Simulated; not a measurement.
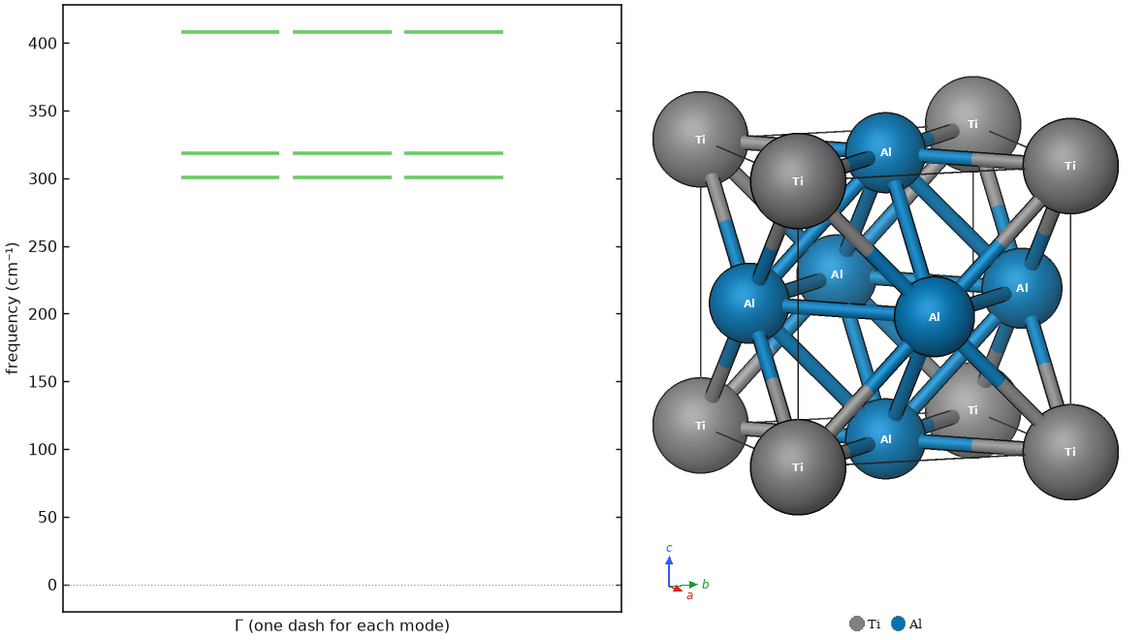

The picture above shows the zone-centre optical phonon frequencies (the three acoustic modes are left out) for TiAl₃, space group Pm-3m (No. 221). The conventional cell is drawn beside the plot.

The given structure:
```
Ti Al
1.0
     3.81000    0.00000    0.00000
     0.00000    3.81000    0.00000
     0.00000    0.00000    3.81000
Ti Al
1 3
Direct
  0.00000 0.00000 0.00000
  0.50000 0.50000 0.00000
  0.50000 0.00000 0.50000
  0.00000 0.50000 0.50000
```

Method: harmonic phonon frequencies at the zone centre with atoms at rest in the given cell, without the long-range term of polar modes, the three translations left out, imaginary frequencies are negative; plane waves with PAW datasets, Γ-centred k mesh. Level: LDA, no spin polarisation.

```csv
setting,value
wave cutoff,420 eV
k mesh,12×12×12
occupations,Fermi–Dirac
smearing width,0.15 eV
pressure,11 GPa
phonon method,linear response
```

### What do the frequencies say about stability?

No frequency is imaginary, so the structure is stable to these displacements (zone-boundary modes weren't tested here).

### What is the highest frequency?

The highest mode lies at 408.0 cm⁻¹.

Limits of the calculation: metal sensitive to the k mesh.

Run time: the LDA phonon run behind this needed 3.6 min of wall time on one thread of Intel Xeon at 2.5 GHz (Skylake/Cascade Lake), with a peak memory of 1.2 GiB. Launch command: `dft run input.yaml --threads 1 --pin off --max-ram 3072MiB --backend cpu --events-out ev --progress --plain --runs-dir out`. The host was shared with other jobs. The program was a development build.
